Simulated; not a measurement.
Consider ZnO.

The calculation's input:

```
crystal:
  lattice:
    - [0.0, 2.172023636, 2.172023636]
    - [2.172023636, 0.0, 2.172023636]
    - [2.172023636, 2.172023636, 0.0]
  atoms:
    - { symbol: Zn, position: [0.0, 0.0, 0.0] }
    - { symbol: O, position: [0.5, 0.5, 0.5] }
basis:
  ecutwfc: 420
kpoints:
  mp_grid: { grid: [14, 14, 14] }
hamiltonian:
  xc: pbesol
scf:
  occupations: { method: gaussian, width: 0.05 }
output:
  forces: true
  stress: true
  eigenvalues: true
  write_density: true
  write_potential: true
  elf: true
  volumetric_format: npy
```

Launched as:

```sh
dft run input.yaml --threads 1 --pin off --max-ram 1331MiB --backend cpu --events-out ev --progress --plain --runs-dir out
```

Below, planes, directions and counts refer to the conventional cell (a = 4.34 Å, b = 4.34 Å, c = 4.34 Å, α = 90.00°, β = 90.00°, γ = 90.00°).

Space group Fm-3m; a structure from a database of computed crystals, not necessarily the ambient phase; changed on purpose from its base cell (strained, and its atoms moved where the space group lets them); computed pressure about −9 GPa in this cell.

Level of theory: DFT PBEsol, scalar-relativistic, plane waves, PAW.

> What will maps of the valence pseudo-density and electron localisation function show?

Zn–O (2.17 Å): ρ at the midpoint is about 0.39 e/Å³; the ELF peaks at about 0.80 in the valence shell of O, 0.6 Å from its nucleus, and is about 0.15 at the midpoint (no localised pair shows between them).

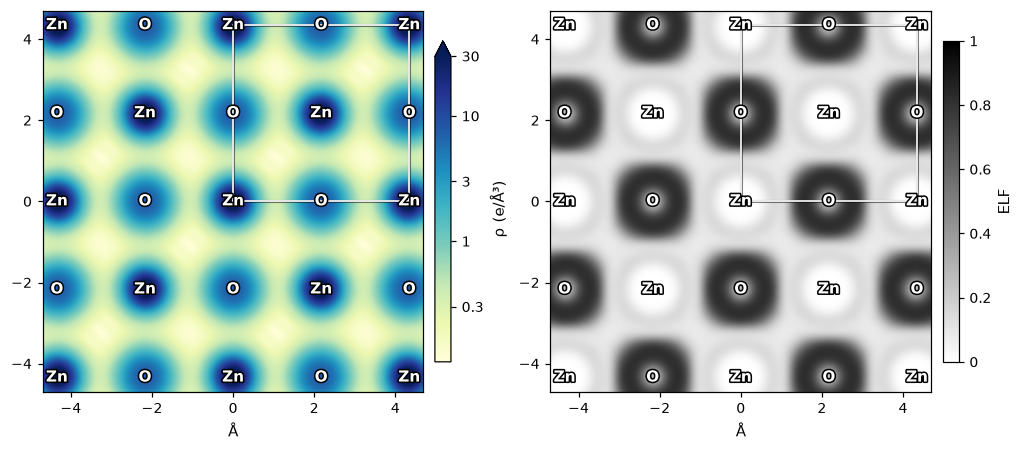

Computed valence pseudo-density and electron localisation function on the (001) plane of the conventional cell, in this order. 

Core electrons are frozen (PAW), and the valence fields are smoothed inside the atomic spheres.

Time and hardware: the PBEsol single point behind this (2 atoms in its input) took 5.4 s of wall time on one thread (processor not recorded). The program was a development build.
